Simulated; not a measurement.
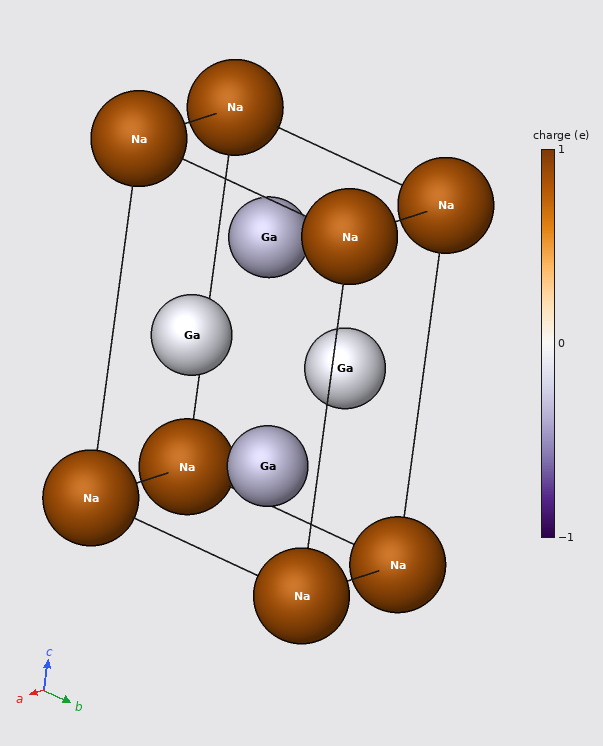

A spheres-only rendering, viewed slightly off an axis. The box is the cell (the run's own, in a reduced setting); atoms on or close to its faces, edges and corners are drawn wherever they repeat. The atoms of this NaGa₄ cell are coloured by their Bader charge.

Method used: unnamed code, DFT r2SCAN, scalar-relativistic, plane waves, PAW. It ran with a basis cut at 500 eV, k-points about 0.17 Å⁻¹ apart, Gaussian smearing of 0.1 eV, no spin polarisation.

### Summarise the charge transfer.

Most positive: Na; most negative: Ga. Charges: about Na +0.8 e; Ga -0.3 to -0.1 e.

The cell started as a structure as deposited in the Crystallography Open Database. Earlier steps of the study may have refined or changed the cell and positions. It was run through an electronic-structure code as a DFT input.

Cost: the r2SCAN single point behind this (5 atoms in its input) needed 3.7 min of wall time on one thread (processor not recorded). The program was a development build.
